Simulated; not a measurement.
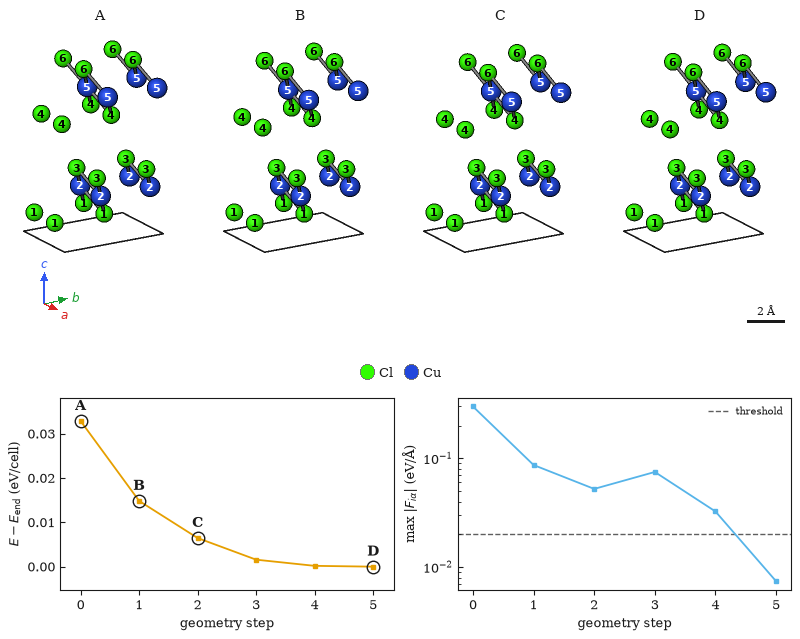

Frames of a constrained relaxation of a slab of composition CuCl2, marked on the history of the run. The picture is a ball-and-stick view of the 2 × 2 repeat of the cell, outlined in the plane, without the vacuum, seen slightly off an axis.

The slab is the (0 0 1) face of CuCl2. The run lets the atoms move in a fixed cell, from this start: the (0 0 1) slab of CuCl2, cut from the database cell, not relaxed. 3 atoms are held fixed.

The calculation used an electronic-structure code, Kohn-Sham DFT of a periodic cell, PBE with D3(BJ), built-in PAW.

Input file:
```yaml
crystal:
  lattice:
    - [3.2995, 0.0, 0.0]
    - [-1.64975, 3.4519, 0.0]
    - [0.0, 0.0, 23.424001068]
  atoms:
    - { symbol: Cl, position: [0.0893452345, 0.178690469, 0.3201844116] }
    - { symbol: Cu, position: [0.4733262841, 0.9466525682, 0.3767373263] }
    - { symbol: Cl, position: [0.8573073336, 0.7146146673, 0.433290241] }
    - { symbol: Cl, position: [0.5626715186, 0.1253430372, 0.566709759] }
    - { symbol: Cu, position: [0.9466525682, 0.8933051363, 0.6232626737] }
    - { symbol: Cl, position: [0.3306336177, 0.6612672354, 0.6798155884] }
hamiltonian:
  xc: pbe
  pseudopotentials: { kind: paw }
  dispersion: d3bj
kpoints:
  mp_grid: { grid: [9, 9, 1] }
scf:
  occupations: { method: fermi_dirac, width: 0.05 }
output:
  forces: true
  eigenvalues: true
  write_density: true
  write_potential: true
  elf: true
  volumetric_format: npy
relax:
  f_tol: 0.02
  max_steps: 40
  constraints: [{ sites: [0, 1, 2] }]
efield:
  axis: 3
  dipole_correction: true
  ramp_width: 0.04
```

Launched with:
```bash
dft run input.yaml --threads 4 --pin off --max-ram 11264MiB --backend cpu --events-out ev --progress --plain --runs-dir out
```

**Describe the path.**

Cl6 moves most: 0.61 Å at 69° to the normal (−c side). Largest moves by element: Cl 0.61 Å, Cu 0.58 Å. The cell doesn't change. Among the contacts that change: Cl4–Cu5 2.262 → 2.281 Å, Cu5–Cl6 2.262 → 2.272 Å. Over 5 geometry steps the energy falls by 32.9 meV per cell of the calculation. The largest force component goes from 0.3 to 0.0074 eV/Å. Cost: 66 s on 4 threads of Arm Neoverse V1, on a shared host, peak memory 0.67 GiB. From step 0 to 1: Cl4 moves most (0.19 Å), energy −18.0 meV per cell of the calculation. From step 1 to 2: Cl and Cu atoms move most (0.20 Å), energy −8.4 meV per cell of the calculation. From step 2 to 5: Cl6 moves most (0.31 Å), energy −6.5 meV per cell of the calculation.

Limits of the set-up: an element that often carries a moment was run without spin polarisation.
